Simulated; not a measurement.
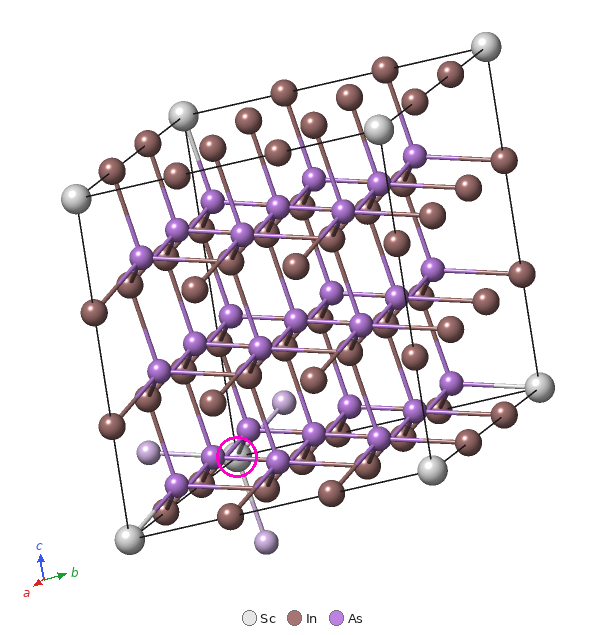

Ball-and-stick representation of a periodic structure, projected slightly off an axis. Thin lines show the simulation cell, with boundary atoms drawn in all their periodic places. The neighbours of the ringed atom that lie outside the box are added in fainter colours.

Cell parameters: a = 12.80 Å, b = 12.80 Å, c = 12.80 Å, α = 60.00°, β = 60.00°, γ = 60.00°.

The composition is ScIn26As27.

Q: Identify the Bravais lattice.

A: Face-centred cubic.

Q: Give the coordination environment of In.

A: Four As in a tetrahedral arrangement at about 2.6 Å.

Q: Does the bonding give isolated units, chains, sheets or a framework?

A: The bonds build a three-dimensional framework.

Starting structure: a structure as deposited in the Crystallography Open Database, repeated into a supercell with a point defect put in. The atoms were relaxed in a fixed cell with the program, DFT, PBE, plane-wave PAW, scalar-relativistic.

At this level of theory the run's own cell isn't at rest (compressed, at 4 GPa), so its distances can differ from those at equilibrium, the more so the softer the solid.

The run behind this (54 atoms in its input) needed 3.7 min on 4 threads of Arm Neoverse V1, with a peak memory of 7.8 GiB. The command was `dft run input.yaml --threads 4 --pin off --max-ram 10240MiB --backend cpu --events-out ev --progress --plain --runs-dir out`. The host was shared, and the program was a development build.
